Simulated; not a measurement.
System: GaN, space group P6_3mc (No. 186).

Structure:
```yaml
crystal:
  lattice:
    - [3.21843, 0.00000, 0.00000]
    - [-1.60921, 2.78724, 0.00000]
    - [0.00000, 0.00000, 5.24303]
  atoms:
    - { symbol: Ga, position: [0.33333, 0.66667, 0.99913] }
    - { symbol: Ga, position: [0.66667, 0.33333, 0.49913] }
    - { symbol: N, position: [0.33333, 0.66667, 0.37587] }
    - { symbol: N, position: [0.66667, 0.33333, 0.87587] }
```

Calculation: biaxial strain in the xy plane and strain along z of a crystal, fractional coordinates fixed, by plane-wave density functional theory with PAW datasets, free energies less that of the undisturbed cell. Level: PBE, no spin polarisation.

wave cutoff 420 eV; k mesh 12×12×6; occupations Gaussian; smearing width 0.05 eV; k shift (0, 0, 0) (mesh steps); start relaxed.

Predict the map of the energy change over strain zz and strain xx = yy. The grid: strain zz −0.03, −0.015, 0, 0.015, 0.03 ; strain xx = yy −0.03, −0.015, 0, 0.015, 0.03.

At the origin the energy is lower than all eight neighbouring grid points, so a minimum lies at or close to the given structure. The energy change is least, 0.00 meV/atom, at strain zz of 0 and strain xx = yy of 0, and largest, 56.87 meV/atom, at strain zz of −0.03 and strain xx = yy of −0.03. Near the origin the softest direction lies along strain zz, turned by about 12° so that strain xx = yy takes the opposite sign; the curvature across the valley is 2.5 times that along it.

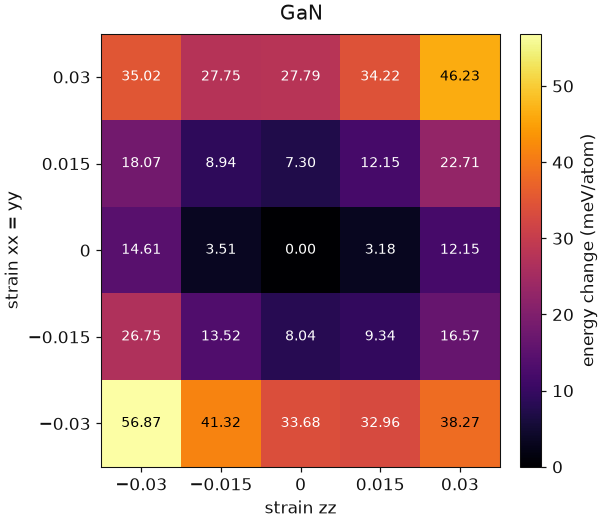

Cost: 25 of the runs behind this (PBE single point; inputs of 4 atoms) needed 1.1 to 2.7 s of wall time each (median 1.2 s), on 2 threads of AMD EPYC 9R45 (Zen 5) or Arm Neoverse V2. Launch command: `dft run input.yaml --threads 2 --pin off --max-ram 5120MiB --backend cpu --events-out ev --progress --plain --runs-dir out`. The hosts were shared, and the program was a development build.
